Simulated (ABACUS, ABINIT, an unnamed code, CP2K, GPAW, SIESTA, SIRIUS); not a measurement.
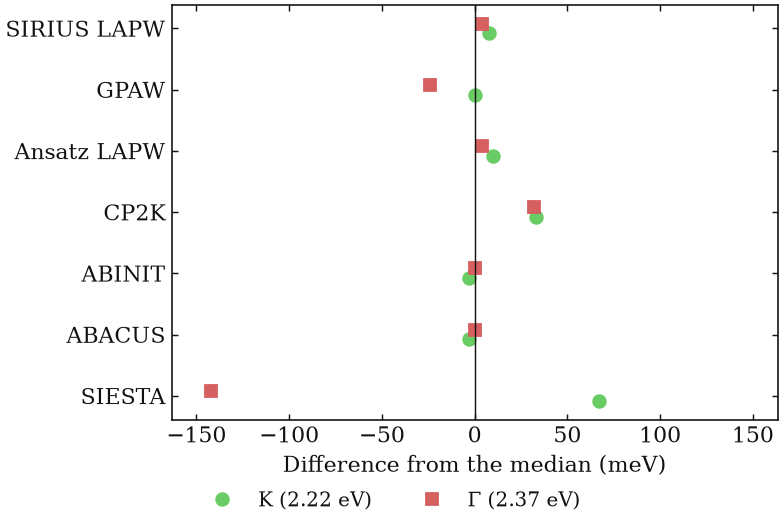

Direct gap at each named k point, for PtS2, space group P1, 3 atoms in the cell, atoms moved at random, drawn with an rms of 0.05 Å; a = 3.54 Å, b = 3.54 Å, c = 5.04 Å, α = 90.00°, β = 90.00°, γ = 120.00°. Seven programs ran PBEsol (no spin polarisation, no spin-orbit coupling) on the same cell and 9×9×5 k mesh. The plot shows each result less the median of the plane-wave and all-electron runs, which the legend gives. In reduced coordinates of the cell that was run, K is (0.333, 0.333, 0). The cell is at 5 GPa in GPAW. The smallest gap over all k points computed is less than these values: 0.80 eV in GPAW, from the valence top at (0.222, −0.222, 0.2) in reduced coordinates to the conduction bottom at K.

Question: How well do the programs agree?

Answer: The plane-wave and all-electron programs (GPAW, SIRIUS LAPW, unnamed-code LAPW, ABACUS and ABINIT) agree within 29 meV at these points; some share their pseudopotentials, which pulls the median their way; their potentials differ as well, also in the shells treated as valence. SIESTA departs by up to −142 meV (at Γ) and CP2K departs by up to +33 meV (at K).

| program | kind | valence electrons | K (eV) | Γ (eV) |
| --- | --- | --- | --- | --- |
| SIESTA | local basis | 30 | 2.283 | 2.227 |
| ABACUS | plane waves | 30 | 2.213 | 2.369 |
| ABINIT | plane waves | 30 | 2.213 | 2.369 |
| CP2K | local basis | 30 | 2.249 | 2.401 |
| unnamed-code LAPW | all-electron | – | 2.226 | 2.373 |
| GPAW | plane waves | 28 | 2.216 | 2.345 |
| SIRIUS LAPW | all-electron | – | 2.224 | 2.373 |

Settings. PseudoDojo 0.4 standard (PBEsol files), Fermi-Dirac smearing of 0.05 eV (SIESTA 5.4.2). PseudoDojo NC SR 0.4.1 PBEsol standard, 1143 eV cutoff, Fermi-Dirac smearing of 0.05 eV (ABACUS 3.10.1). PseudoDojo NC SR PBEsol v0.4.1 standard, 1143 eV cutoff, Fermi-Dirac smearing of 0.05 eV (ABINIT 10.8.3 (patched build)). POTENTIAL_UZH Pt GTH-PBE-q18, S GTH-PBE-q6; TZVP-MOLOPT-PBE-GTH basis, Fermi-Dirac smearing of 0.05 eV (CP2K). all-electron LAPW, Fermi-Dirac smearing of 0.05 eV (unnamed code). PAW data sets generated in the run's folder for this functional, 600 eV cutoff, Fermi-Dirac smearing of 0.05 eV (GPAW 26.7.0). all-electron FP-LAPW, Fermi-Dirac smearing of 0.05 eV (SIRIUS 7.12.0).

Spin-orbit coupling is left out, which matters for Pt. LDA, GGA and most meta-GGA functionals understate gaps. SIESTA and CP2K: the basis of atomic orbitals isn't converged, which shifts gaps and empty levels. CP2K: the potentials were made for another functional.

Wall time with 3 atoms in the input: PBEsol single point in the unnamed code, 3.4 min on 2 threads. Time covers all that its run computed. The hosts were shared, and the unnamed code was a development build.
